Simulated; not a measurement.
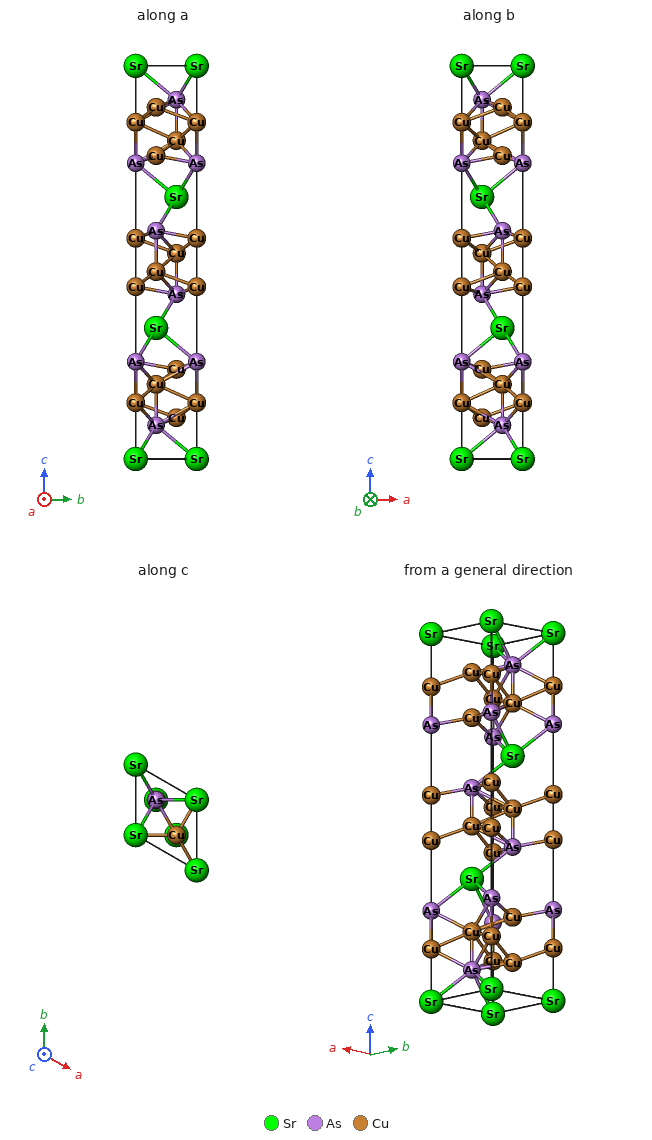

Structure drawing (ball-and-stick), viewed along the a axis, along the b axis, along the c axis and from a general direction. Atoms at the boundary of the conventional unit cell (the box) are drawn once for each face, edge or corner they touch.

> What composition does the cell have?

SrCu4As2. The cell holds 3 Sr, 12 Cu, 6 As, counting shared atoms by their share.

> What kind of lattice is this?

Rhombohedral (trigonal R) lattice; the crystal system is trigonal.

> Describe the bonded network.

With all bonds counted the structure is a three-dimensional framework. Leaving out the bonds to Sr, what remains is Cu2As layers parallel to (001).

Origin of the cell: a structure as deposited in the Crystallography Open Database. Earlier steps of the study may have refined or changed the cell and positions. It went into a calculation with the program.

Run time: the run behind this (7 atoms in its input) took 77 s of wall time on 2 threads (processor not recorded). The program was a development build.
